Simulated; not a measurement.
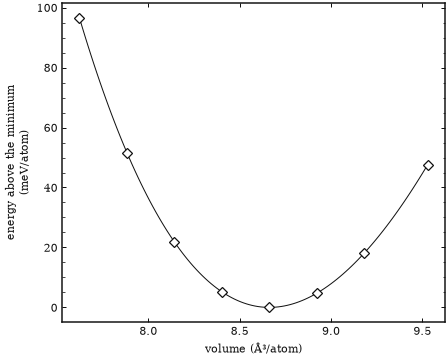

The figure shows the energy above the minimum against volume for B₆P, space group R-3m (No. 166).

Starting cell:
```
CELL_PARAMETERS angstrom
2.98484 1.72330 3.92952
-2.98484 1.72330 3.92952
0.00000 -3.44659 3.92952
ATOMIC_POSITIONS crystal
B 0.18383 0.71754 0.18383
B 0.18383 0.18383 0.71754
B 0.71754 0.18383 0.18383
B 0.28246 0.81617 0.81617
B 0.81617 0.28246 0.81617
B 0.81617 0.81617 0.28246
B 0.01324 0.32623 0.01324
B 0.01324 0.01324 0.32623
B 0.32623 0.01324 0.01324
B 0.67377 0.98676 0.98676
B 0.98676 0.67377 0.98676
B 0.98676 0.98676 0.67377
P 0.40505 0.40505 0.40505
P 0.59495 0.59495 0.59495
```

How it was computed, with an electronic-structure code: third-order Birch-Murnaghan fit to density functional energies at scaled volumes of the given relaxed cell, shape and atoms relaxed at each volume; energies count from the fitted minimum; plane waves with PAW datasets, Γ-centred k mesh. Level: PBEsol, no spin polarisation.

wave cutoff 420 eV; k mesh 6×6×6; occupations Gaussian; smearing width 0.02 eV.

This calculation gives: equilibrium volume 8.66 Å³/atom and bulk modulus 204 GPa.

Now P is replaced by As on all its sites, which gives B₆As in the same structure. What happens?

The equilibrium volume rises from 8.66 to 9.16 Å³/atom (+5.8 %) and the bulk modulus falls from 204 to 187 GPa (−8.3 %).

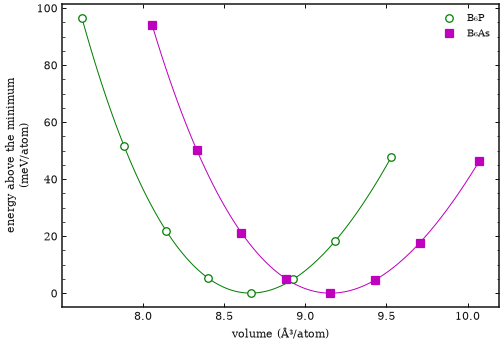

The two results together.

V0 and the bulk modulus come from third-order Birch–Murnaghan fits.

Wall times with 14 atoms in the input, where recorded: PBEsol cell relaxation (2 runs), 8.7 to 10 s each; PBEsol fixed-volume relaxation (14 runs), 10 to 20 s each. They ran on 4 threads of Intel Xeon 6985P-C (Granite Rapids) or virtual AMD Turin (Zen 5). Launch command of the longest: `dft run input.yaml --threads 4 --pin off --max-ram 10240MiB --backend cpu --events-out ev --progress --plain --runs-dir out`. This isn't a like-for-like benchmark. The hosts were shared, and the program was a development build.
